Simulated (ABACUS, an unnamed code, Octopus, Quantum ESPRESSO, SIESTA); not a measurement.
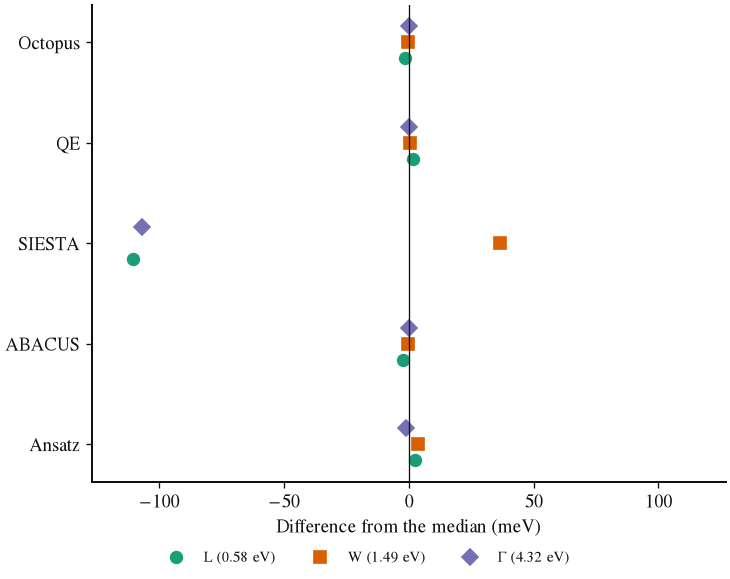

Lowest conduction level at each named k point, counted from the valence-band top at L, for rocksalt SnSe, space group Fm-3m, 2 atoms in the primitive cell; cubic a = 6.020 Å. Five programs ran PBE (no spin polarisation, no spin-orbit coupling) on the same cell and 8×8×8 k mesh. The plot shows each result less the median of the plane-wave and real-space runs, which the legend gives.

Question: What spread should one expect between these programs?

Answer: The plane-wave and real-space programs (unnamed code, Quantum ESPRESSO, ABACUS and Octopus) agree within 5 meV at these points; some share their pseudopotentials, which pulls the median their way; their potentials differ as well, also in the shells treated as valence. SIESTA departs by up to −111 meV (at L). At a point that isn't plotted the departure is larger: +424 meV for SIESTA at X.

```csv
program,kind,valence electrons,L (eV),W (eV),Γ (eV)
unnamed code,plane waves,30,0.581,1.497,4.320
ABACUS,plane waves,30,0.576,1.493,4.321
SIESTA,local basis,30,0.468,1.530,4.214
Quantum ESPRESSO,plane waves,20,0.580,1.494,4.321
Octopus,real-space grid,30,0.577,1.493,4.321
```

Settings. Unnamed-code PAW, 420 eV cutoff, Fermi-Dirac smearing of 0.05 eV (unnamed code). PseudoDojo NC SR 0.4.1 PBE standard, 1184 eV cutoff, Fermi-Dirac smearing of 0.05 eV (ABACUS 3.10.1). PseudoDojo 0.4 standard (PBE files), DZP (energy shift 0.002 Ry) basis, Fermi-Dirac smearing of 0.05 eV (SIESTA 5.4.2). SSSP 1.3 efficiency PBE, 816 eV cutoff, Fermi-Dirac smearing of 0.05 eV (Quantum ESPRESSO 7.5). pseudodojo_pbe (PseudoDojo 0.5, PBE), Fermi-Dirac smearing of 0.05 eV (Octopus 16.4).

Spin-orbit coupling is left out, which matters for Sn and Se. LDA, GGA and most meta-GGA functionals understate gaps. The usual form of SnSe is layered orthorhombic. SIESTA: the basis of atomic orbitals isn't converged, which shifts gaps and empty levels.

Wall times with 2 atoms in the input: PBE single point in the unnamed code, 2.3 s on one thread. The hosts were shared, and the unnamed code was a development build.
